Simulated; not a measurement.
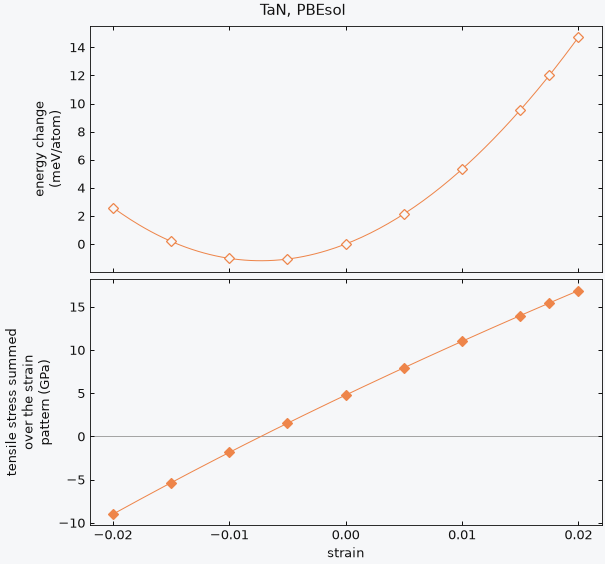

Caption: Energy change and tensile stress summed over the strain pattern against strain for TaN, space group P-6m2 (No. 187).

The energy falls towards negative values, so the start isn't a stationary minimum along this path. The energy change is 2.60 meV/atom at strain −0.0200 and 14.73 meV/atom at 0.0200; the lowest computed point is at strain −0.0050 (−1.07 meV/atom), and no other minimum shows. The tensile stress summed over the strain pattern rises from −9.0 GPa at strain −0.0200 to 16.9 GPa at 0.0200, and changes sign near −0.0073. The slope of stress against strain at the start, which at zero pressure is the clamped-ion constant C22, is 642 GPa.

Computed with an electronic-structure code: homogeneous strain of a crystal along one Voigt pattern with engineering shear, fractional coordinates fixed, by plane-wave density functional theory with PAW datasets, free energies less that of the undisturbed cell; scalar-relativistic. Level: PBEsol, no spin polarisation.

- wave cutoff: 420 eV
- k mesh: 18×18×16
- occupations: Gaussian
- smearing width: 0.15 eV
- k shift: (0, 0, 0) (mesh steps)
- start: as given
- strain pattern: (0, 1, 0, 0, 0, 0) (xx yy zz yz xz xy with engineering shear)

Structure:
```yaml
crystal:
  lattice:
    - [2.93800, 0.00000, 0.00000]
    - [-1.46900, 2.54438, 0.00000]
    - [0.00000, 0.00000, 2.88300]
  atoms:
    - { symbol: Ta, position: [0.33333, 0.66667, 0.50000] }
    - { symbol: N, position: [0.00000, 0.00000, 0.00000] }
```

Note: reference crystal is not relaxed.

Timing: 10 of the runs behind this (PBEsol single point; inputs of 2 atoms) took 8.9 to 25 s of wall time each (median 21 s), on one thread of Arm Neoverse V2 or Intel Xeon Platinum 8259CL (Skylake/Cascade Lake). Launch command: `dft run input.yaml --threads 1 --pin off --max-ram 2560MiB --backend cpu --events-out ev --progress --plain --runs-dir out`. The hosts were shared, and the program was a development build.
